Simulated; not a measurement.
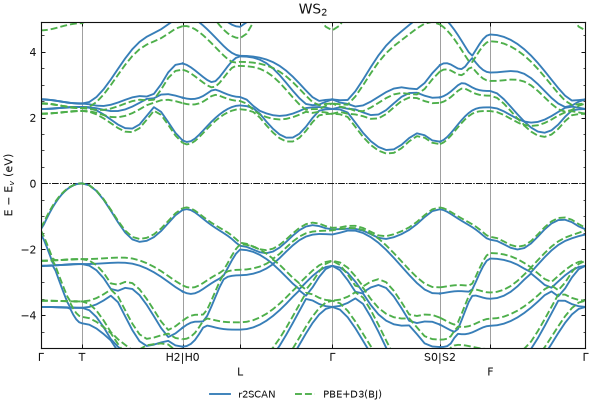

Band structures of WS$_{2}$, space group R3m, 3 atoms in the cell, by two methods on the same cell. Each is counted from its own valence-band top.

> What changes from one method to the other?

r2SCAN gives a gap of 1.02 eV along the path and PBE+D3(BJ) gives a gap of 0.91 eV along the path. Over the top 3 filled bands the two differ by 0.13 eV on average.

Settings. r2SCAN: DFT r2SCAN, scalar-relativistic, plane waves, PAW, no spin polarisation, 12×12×12 k mesh, 500 eV cutoff, Gaussian smearing of 0.02 eV. PBE+D3(BJ): DFT PBE+D3(BJ), scalar-relativistic, plane waves, PAW, no spin polarisation, 12×12×12 k mesh, 420 eV cutoff, Gaussian smearing of 0.02 eV.

Spin-orbit coupling is left out, which matters for W.

Of two timed runs behind this (inputs of 3 atoms), the shorter took 48 s of wall time and the longer 3 min, on one thread of AMD EPYC 9R45 (Zen 5) or Arm Neoverse V1. The hosts were shared, so the times are rough. The program was a development build.
